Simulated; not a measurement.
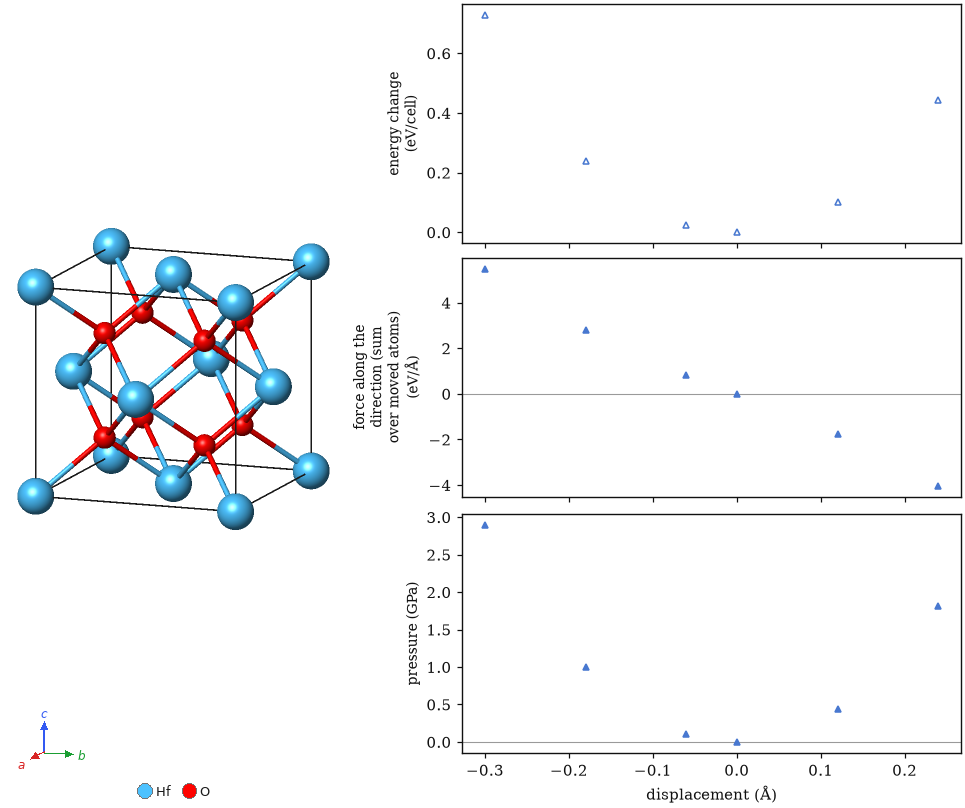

Plotted: energy change, force along the direction (sum over moved atoms) and pressure against displacement for HfO₂, space group Fm-3m (No. 225). The cell is drawn beside the plot.

Structure:
```xyz
12
Lattice="5.0976 0.0000 0.0000 0.0000 -5.0976 0.0000 0.0000 0.0000 -5.0976" Properties=species:S:1:pos:R:3 pbc="T T T"
Hf    0.0000   -5.0976   -5.0976
Hf    2.5488   -2.5488   -5.0976
Hf    2.5488   -5.0976   -2.5488
Hf    0.0000   -2.5488   -2.5488
O     1.2744   -1.2744   -1.2744
O     3.8232   -3.8232   -1.2744
O     3.8232   -1.2744   -3.8232
O     1.2744   -3.8232   -3.8232
O     3.8232   -3.8232   -3.8232
O     1.2744   -1.2744   -3.8232
O     1.2744   -3.8232   -1.2744
O     3.8232   -1.2744   -1.2744
```

Computed with an electronic-structure code: one atom of a crystal moved along a line, all else fixed, by plane-wave density functional theory with PAW datasets, free energies less that of the undisturbed cell, pressure positive in compression; scalar-relativistic. Level: PBE, no spin polarisation.

- wave cutoff: 420 eV
- k mesh: 6×6×6
- occupations: Gaussian
- smearing width: 0.05 eV
- k shift: (0, 0, 0) (mesh steps)
- start: relaxed
- moved atom: 1
- direction: (−0.7071, 0.7071, 0) (Cartesian unit vector)

**Is the starting structure at a minimum along this coordinate?**

Yes: the energy rises on both sides of the starting structure, which is therefore a minimum along this path.

**Read off the course of the force along the direction (sum over moved atoms).**

It falls from 5.49 eV/Å at displacement −0.30 Å to −4.03 eV/Å at 0.24 Å, and changes sign near 0.00 Å.

**What does the pressure do across the range?**

It goes from 2.893 GPa at displacement −0.30 Å to 1.808 GPa at 0.24 Å, not monotonically, with a low of −0.004 GPa at 0.00 Å.

Run times: 6 of the runs behind this (PBE single point; inputs of 12 atoms) needed 18 to 55 s of wall time each (median 52 s), on one thread of Intel Xeon Platinum 8259CL (Skylake/Cascade Lake). Launch command: `dft run input.yaml --threads 1 --pin off --max-ram 2560MiB --backend cpu --events-out ev --progress --plain --runs-dir out`. The hosts were shared, and the program was a development build.
